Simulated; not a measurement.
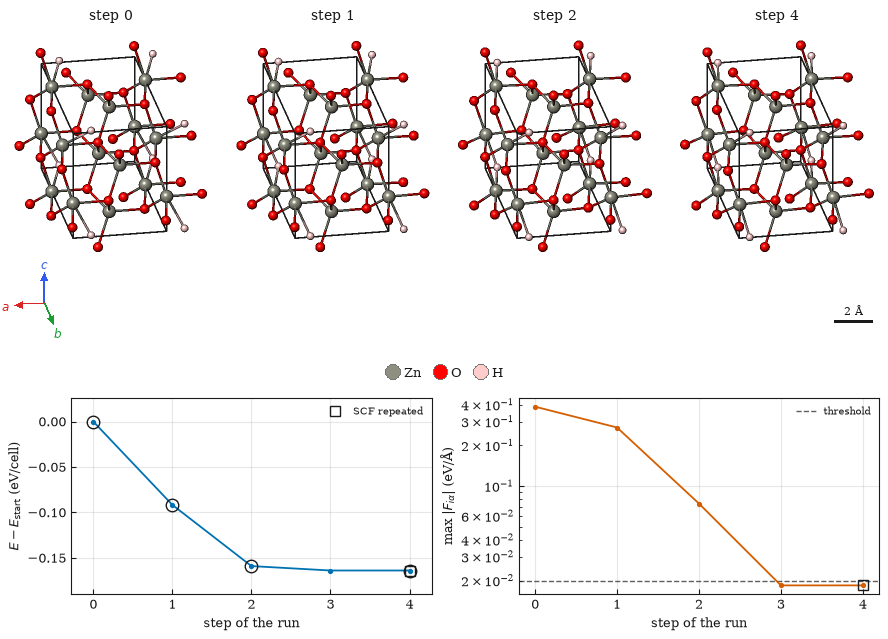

Frames of a relaxation of a defect cell of composition Zn$_{6}$HO$_{6}$, marked on the history of the run. Style: ball-and-stick. Shown: the cell of the calculation, from a free direction.

Case: H interstitial, charge +0, atoms relaxed. The atoms of the start lie slightly off their symmetric places, so part of the fall in energy undoes that.

These are results of an electronic-structure code, DFT PBE, scalar-relativistic, plane waves, PAW, not measurements. Set-up: plane-wave cutoff 420 eV; k-point mesh 3 × 3 × 3; occupations gaussian; smearing width 0.02 eV; collinear spin; atoms relaxed in a fixed cell; force threshold 0.02 eV/Å; at most 60 steps.

> What happens along the run?

The energy falls by 0.164 eV per cell of the calculation in 3 accepted moves (4 points after the start). The largest force component goes from 0.39 to 0.018 eV/Å. 1 step only repeated the SCF at the same geometry. The largest move is that of the H atom, 0.43 Å roughly along +a. Largest moves by element: H 0.43 Å, O 0.10 Å, Zn 0.08 Å. The lattice vectors keep their values. Near-neighbour distances that change, for instance: H–Zn 2.210 → 1.909 Å, H–Zn 2.173 → 1.909 Å, H–Zn 2.080 → 1.908 Å, O–Zn 1.999 → 2.023 Å. Bond angles that change, for instance: Zn–O–Zn 110.3° → 102.7°, O–Zn–O 110.3° → 116.4°, O–Zn–O 110.3° → 106.1°. The run took 39 s on 4 threads of Intel(R) Xeon(R) CPU @ 2.80GHz (Skylake/Cascade Lake), with other jobs on the host, peak memory 0.73 GiB. From step 0 to 1: the H atom moves most (0.17 Å), energy −91.7 meV per cell of the calculation. From step 1 to 2: the H atom moves most (0.20 Å), energy −67.3 meV per cell of the calculation. From step 2 to 4: the H atom moves most (0.07 Å), energy −4.9 meV per cell of the calculation.

Limits of the set-up: the k-point mesh is coarse for a cell with partly filled bands; the periodic images lie only 5.3 Å apart, so the values are limited by the cell's size.
